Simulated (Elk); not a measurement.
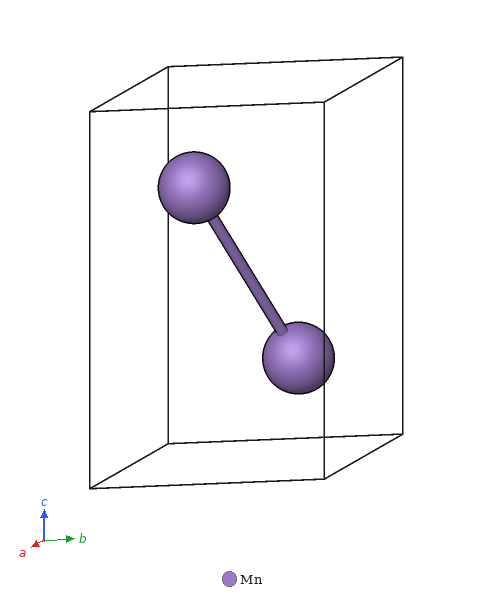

The crystal in a ball-and-stick representation, seen slightly off an axis. One unit cell is framed, with atoms on its boundary repeated.

Cell: a = 2.48 Å, b = 2.51 Å, c = 4.03 Å, α = 90.00°, β = 90.00°, γ = 120.86°.

Question: How many atoms count towards one cell?

Answer: 2 (manganese), counting shared atoms by their share.

Question: What is the topology of the bonding, in broad terms?

Answer: The bonds build a three-dimensional framework.

Question: What structure would it have without the distortion?

Answer: Strictly the space group is P2_1/m (No. 11, within 0.01 Å). It is a distorted form of a primitive hexagonal structure, space group P6_3/mmc (No. 194) within 0.25 Å: hexagonal close-packed (Mg type).

Provenance: a structure listed in the Materials Project. The cell was then strained or its atoms displaced on purpose. Elk was used for an electronic-structure calculation on it.

Cost: the Elk run behind this (2 atoms in its input) took 2.2 min of wall time on one thread (processor not recorded). Command: `OMP_NUM_THREADS=1 elk`.
